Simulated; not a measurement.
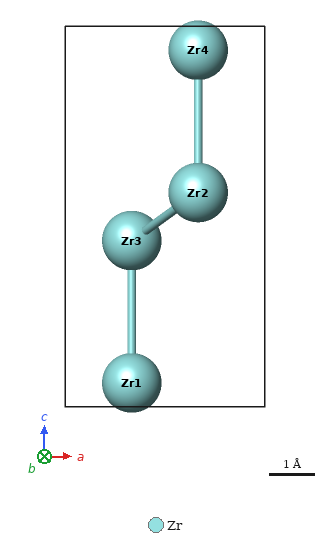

Fig. 1: The structure as given in the input (ball-and-stick view of the cell of the calculation, along the b axis; atoms are numbered from 1 in the order of the input). An atom can appear more than once, as a periodic image. Near neighbours in the periodic cell (some may lie outside the picture): Zr has 4 Zr at 3.20 to 3.23 Å.

**From Zr to Si**

System: Zr (P6₃/mmc, 4 atoms in the cell).
Method of the first run: DFT r2SCAN, scalar-relativistic, plane waves, PAW, no spin polarisation.
System of the second run: Si (P6₃/mmc, 4 atoms in the cell).

On the first run: The structure was made by swapping elements on the sites of another compound; it need not be a known phase. On the second run: The structure derives from a Materials Project entry. Text and figures count atoms from 1; the logs count them from 0 in places.

**The input, the first run**
```yaml
crystal:
  lattice:
    - [5.2168456088, 0.0, 0.0]
    - [-2.6084228045, 4.5179208249, 0.0]
    - [0.0, 0.0, 8.6338952371]
  atoms:
    - { symbol: Zr, position: [0.3333333333, 0.6666666667, 0.0630908783] }
    - { symbol: Zr, position: [0.6666666667, 0.3333333333, 0.5630908783] }
    - { symbol: Zr, position: [0.3333333333, 0.6666666667, 0.4369091217] }
    - { symbol: Zr, position: [0.6666666667, 0.3333333333, 0.9369091217] }
basis:
  ecutwfc: 500
kpoints:
  mp_grid: { grid: [6, 6, 2] }
hamiltonian:
  xc: r2scan
scf:
  occupations: { method: gaussian, width: 0.1 }
output:
  forces: true
  stress: true
  eigenvalues: true
```

Launched with:
```bash
dft run input.yaml --threads 1 --pin off --max-ram 2560MiB --backend cpu --events-out ev --progress --plain --runs-dir out
```

Hardware: 1 thread of Intel Xeon @ 2.50GHz (Skylake/Cascade Lake), 189 GiB of memory available, shared host.

**Output, shortened to warnings, some set-up lines, iterations and results (the first run)**
```
Basis set: ecut = 500 eV, 5239 PW (Γ), exchange–correlation on 160×160×256 points (64 copies of the dense FFT grid, shifted against one another)
Symmetry: 24 space group operations
k-points: 14 of 72
Initial density: superposition of atomic densities (neutral atoms: chi_scale 0, normalization atom), corrected by the library's trained network
[...]
SCF iter   1: F=—  HF=-16767.313923 eV  |F-HF|=—  |Δ(HF+E_count)|=         —  Δρ=5.10e-3  dr2=5.09e-2  dr2_τ=1.47e-2  ethr=1.77e-3  ⟨swp⟩=5.6  Hψ=1620  notcnv=0
SCF iter   2: F=—  HF=-16767.369132 eV  |F-HF|=—  |Δ(HF+E_count)|=   5.52e-2  Δρ=3.49e-3  dr2=1.54e-2  dr2_τ=3.69e-3  ethr=1.06e-4  ⟨swp⟩=2.4  Hψ=921  notcnv=0
SCF iter   3: F=—  HF=-16767.384028 eV  |F-HF|=—  |Δ(HF+E_count)|=   1.49e-2  Δρ=2.08e-3  dr2=5.21e-3  dr2_τ=2.06e-4  ethr=3.21e-5  ⟨swp⟩=2.3  Hψ=641  notcnv=0
SCF iter   4: F=—  HF=-16767.393984 eV  |F-HF|=—  |Δ(HF+E_count)|=   9.96e-3  Δρ=1.10e-3  dr2=2.26e-3  dr2_τ=8.03e-5  ethr=1.09e-5  ⟨swp⟩=2.1  Hψ=712  notcnv=0
SCF iter   5: F=—  HF=-16767.397001 eV  |F-HF|=—  |Δ(HF+E_count)|=   3.02e-3  Δρ=5.67e-4  dr2=2.63e-4  dr2_τ=1.94e-5  ethr=4.71e-6  ⟨swp⟩=2.1  Hψ=553  notcnv=0
SCF iter   6: F=—  HF=-16767.398307 eV  |F-HF|=—  |Δ(HF+E_count)|=   1.31e-3  Δρ=3.27e-4  dr2=2.70e-4  dr2_τ=5.67e-6  ethr=5.47e-7  ⟨swp⟩=2.1  Hψ=727  notcnv=0
SCF iter   7: F=—  HF=-16767.398281 eV  |F-HF|=—  |Δ(HF+E_count)|=   2.66e-5  Δρ=2.20e-4  dr2=3.85e-5  dr2_τ=2.36e-6  ethr=5.47e-7  ⟨swp⟩=2.5  Hψ=525  notcnv=0
SCF iter   8: F=—  HF=-16767.398624 eV  |F-HF|=—  |Δ(HF+E_count)|=   3.43e-4  Δρ=7.52e-5  dr2=9.76e-6  dr2_τ=4.49e-7  ethr=8.02e-8  ⟨swp⟩=2.0  Hψ=698  notcnv=0
SCF iter   9: F=—  HF=-16767.398637 eV  |F-HF|=—  |Δ(HF+E_count)|=   1.31e-5  Δρ=2.27e-5  dr2=1.09e-6  dr2_τ=4.79e-8  ethr=2.03e-8  ⟨swp⟩=2.3  Hψ=699  notcnv=0
SCF iter  10: F=-16767.398639 eV  HF=-16767.398639 eV  |F-HF|=8.94e-8  |Δ(HF+E_count)|=   2.66e-6  Δρ=5.18e-6  dr2=2.99e-8  dr2_τ=1.68e-9  ethr=2.08e-10  ⟨swp⟩=3.3  Hψ=1956  …
SCF 1 converged in 10 iterations: F = -16767.398639 eV  dr2 = 2.99e-8
SCF converged after 10 iterations
Free energy (F): -16767.398639 eV
Harris-Foulkes:  -16767.398639 eV  (|F-HF|=8.94e-8)
Internal energy: -16767.279835 eV  (E = F + TS)
E sigma→0 (E₀):  -16767.339237 eV
Entropy (-TS):   -0.118805 eV (-29.701 meV/atom)
Fermi energy:    4.482321 eV
--- Per-component energies (eV) ---
  E_band       = -882.839621
  E_kinetic    = 1301.462422
  E_local      = -4376.954384  (includes V_loc(G=0)·N_el)
  E_nonlocal   = 328.644166
  E_hartree    = 1478.554907
  E_xc         = -602.500330
  E_vxc        = -816.988392  (∫ρ·V_xc dr)
  E_paw        = -11885.324362  (= ΣΔE_a)
  E_vpaw       = -326.049041  (= ΣTr[D̂ρ^β])
  E_aug_tail   = 0.000040  (compensation charges beyond the density's cutoff)
  E_vtau       = 49.933536  (kinetic-family band-sum trace: ∫τ·v_τ [+ j·A + Jᵃ·Aᵃ] dr)
  E_ewald      = -3010.503327
  E_core_change = -0.658967  (= ΣΔE_core)
  E_smearing   = -0.118805  (= −TS)
  E_closure    = -0.000000  (closes the sum)
  Σ components = -16767.398639   (vs F -16767.398639, Δ=0.00e0)
--- Forces (eV/Å), atoms counted from 1 ---
  atom   1  Zr     0.00000000    -0.00000000    -0.09783213
  atom   2  Zr     0.00000000     0.00000000    -0.09783213
  atom   3  Zr     0.00000000    -0.00000000     0.09783213
  atom   4  Zr    -0.00000000     0.00000000     0.09783213
  max |Σ_I F_I| component: 2.78e-17 eV/Å
--- Stress (GPa, compression-positive) ---
       -6.077947      -0.000000       0.000000
        0.000000      -6.077947       0.000000
        0.000000       0.000000      -6.008638
  P = ⅓ Tr σ = -6.0548 GPa (-60.548 kbar)
```

For the second run the input was changed thus:
```diff
-    - [5.2168456088, 0.0, 0.0]
-    - [-2.6084228045, 4.5179208249, 0.0]
-    - [0.0, 0.0, 8.6338952371]
+    - [3.8313174605, 0.0, 0.0]
+    - [-1.9156587303, 3.3180182508, 0.0]
+    - [0.0, 0.0, 6.3326220002]
-    - { symbol: Zr, position: [0.3333333333, 0.6666666667, 0.0630908783] }
-    - { symbol: Zr, position: [0.6666666667, 0.3333333333, 0.5630908783] }
-    - { symbol: Zr, position: [0.3333333333, 0.6666666667, 0.4369091217] }
-    - { symbol: Zr, position: [0.6666666667, 0.3333333333, 0.9369091217] }
+    - { symbol: Si, position: [0.33333333, 0.66666667, 0.0630095] }
+    - { symbol: Si, position: [0.66666667, 0.33333333, 0.5630095] }
+    - { symbol: Si, position: [0.33333333, 0.66666667, 0.4369905] }
+    - { symbol: Si, position: [0.66666667, 0.33333333, 0.9369905] }
-  mp_grid: { grid: [6, 6, 2] }
+  mp_grid: { grid: [6, 6, 4] }
```

Predict how the results change.

The total energies belong to different systems, so their difference says nothing on which is more stable or more accurate. A gap of 0.60 eV opens on the mesh, where the first run has none. The pressure goes from −6.05 to 0.24 GPa. The largest force goes from 0.098 to 0.010 eV/Å. The volume per atom goes from 50.87 to 20.13 Å³. The SCF takes 6 iterations against 10. The irreducible k-points go from 14 to 21. The plane waves at Γ go from 5239 to 2033. On the same kind of shared host the second run took about 0.22 times as long.

**Output, shortened to warnings, some set-up lines, iterations and results (the second run)**
```
Basis set: ecut = 500 eV, 2033 PW (Γ), exchange–correlation on 120×120×192 points (64 copies of the dense FFT grid, shifted against one another)
Symmetry: 24 space group operations
k-points: 21 of 144
Initial density: superposition of atomic densities (neutral atoms: chi_scale 0, normalization atom), corrected by the library's trained network
[...]
SCF iter   1: F=—  HF=-2556.158718 eV  |F-HF|=—  |Δ(HF+E_count)|=         —  Δρ=3.69e-3  dr2=7.94e-3  dr2_τ=2.48e-2  ethr=1.77e-3  ⟨swp⟩=5.8  Hψ=1775  notcnv=0
SCF iter   2: F=—  HF=-2556.191028 eV  |F-HF|=—  |Δ(HF+E_count)|=   3.23e-2  Δρ=2.10e-3  dr2=2.38e-3  dr2_τ=1.16e-5  ethr=4.96e-5  ⟨swp⟩=2.0  Hψ=664  notcnv=0
SCF iter   3: F=—  HF=-2556.190972 eV  |F-HF|=—  |Δ(HF+E_count)|=   5.64e-5  Δρ=2.37e-4  dr2=3.42e-5  dr2_τ=1.27e-6  ethr=1.49e-5  ⟨swp⟩=1.6  Hψ=303  notcnv=0
SCF iter   4: F=—  HF=-2556.190984 eV  |F-HF|=—  |Δ(HF+E_count)|=   1.26e-5  Δρ=4.44e-5  dr2=6.64e-7  dr2_τ=1.55e-8  ethr=2.14e-7  ⟨swp⟩=2.3  Hψ=421  notcnv=0
SCF iter   5: F=-2556.190986 eV  HF=-2556.190986 eV  |F-HF|=9.05e-8  |Δ(HF+E_count)|=   1.14e-6  Δρ=1.16e-5  dr2=3.85e-8  dr2_τ=1.00e-9  ethr=4.15e-9  ⟨swp⟩=2.5  Hψ=430  …
SCF iter   6: F=-2556.190986 eV  HF=-2556.190986 eV  |F-HF|=1.25e-9  |Δ(HF+E_count)|=   9.89e-8  Δρ=1.72e-6  dr2=1.30e-9  dr2_τ=2.21e-11  ethr=2.41e-10  ⟨swp⟩=2.3  Hψ=972  …
SCF 1 converged in 6 iterations: F = -2556.190986 eV  dr2 = 1.30e-9
SCF converged after 6 iterations
Free energy (F): -2556.190986 eV
Harris-Foulkes:  -2556.190986 eV  (|F-HF|=1.25e-9)
Internal energy: -2556.190985 eV  (E = F + TS)
E sigma→0 (E₀):  -2556.190985 eV
Entropy (-TS):   -0.000000 eV (-0.000 meV/atom)
Fermi energy:    6.668816 eV
--- Per-component energies (eV) ---
  E_band       = 13.205316
  E_kinetic    = 161.884260
  E_local      = -108.527688  (includes V_loc(G=0)·N_el)
  E_nonlocal   = 99.994772
  E_hartree    = 30.571466
  E_xc         = -206.089042
  E_vxc        = -199.068353  (∫ρ·V_xc dr)
  E_paw        = -2078.062287  (= ΣΔE_a)
  E_vpaw       = -10.007596  (= ΣTr[D̂ρ^β])
  E_aug_tail   = 0.000017  (compensation charges beyond the density's cutoff)
  E_vtau       = 7.786927  (kinetic-family band-sum trace: ∫τ·v_τ [+ j·A + Jᵃ·Aᵃ] dr)
  E_ewald      = -455.656753
  E_core_change = -0.305732  (= ΣΔE_core)
  E_smearing   = -0.000000  (= −TS)
  E_closure    = -0.000000  (closes the sum)
  Σ components = -2556.190986   (vs F -2556.190986, Δ=0.00e0)
--- Forces (eV/Å), atoms counted from 1 ---
  atom   1  Si     0.00000000     0.00000000    -0.01044007
  atom   2  Si    -0.00000000    -0.00000000    -0.01044007
  atom   3  Si     0.00000000     0.00000000     0.01044007
  atom   4  Si    -0.00000000    -0.00000000     0.01044007
  max |Σ_I F_I| component: 5.55e-17 eV/Å
--- Stress (GPa, compression-positive) ---
        0.234289       0.000000       0.000000
        0.000000       0.234289       0.000000
        0.000000       0.000000       0.241676
  P = ⅓ Tr σ = 0.2368 GPa (2.368 kbar)
```

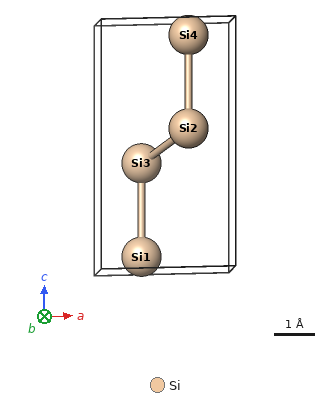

Fig. 2: The input structure of the second run (ball-and-stick view of the cell of the calculation, seen at an oblique angle; atoms are numbered from 1 in the order of the input). An atom can appear more than once, as a periodic image.

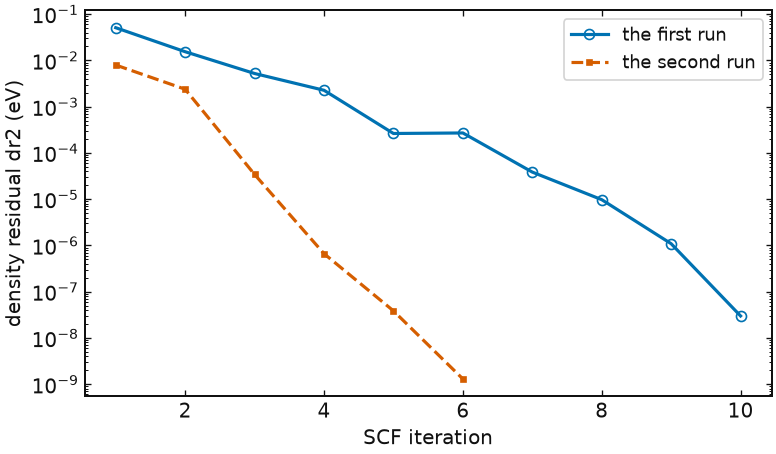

Fig. 3: Convergence of the two runs: density residual dr2 against the SCF iteration. The first run takes 10 iterations in all, and the second run takes 6.

**The two runs side by side**

```csv
quantity,the first run,the second run
outcome,converged,converged
free energy per atom (eV),−4191.8497,−639.0477
"energy per atom, smearing taken to zero (eV)",−4191.8348,−639.0477
gap on the mesh (eV),0.00,0.60
pressure (GPa),−6.05,0.24
volume per atom (Å³),50.87,20.13
largest force (eV/Å),0.098,0.010
SCF iterations,10,6
irreducible k-points,14,21
plane waves at Γ,5239,2033
wall time (shared host),32 s,7.1 s
```

For the first run: The cell is under a tension of 6.1 GPa at this level, so it is not at its equilibrium volume.
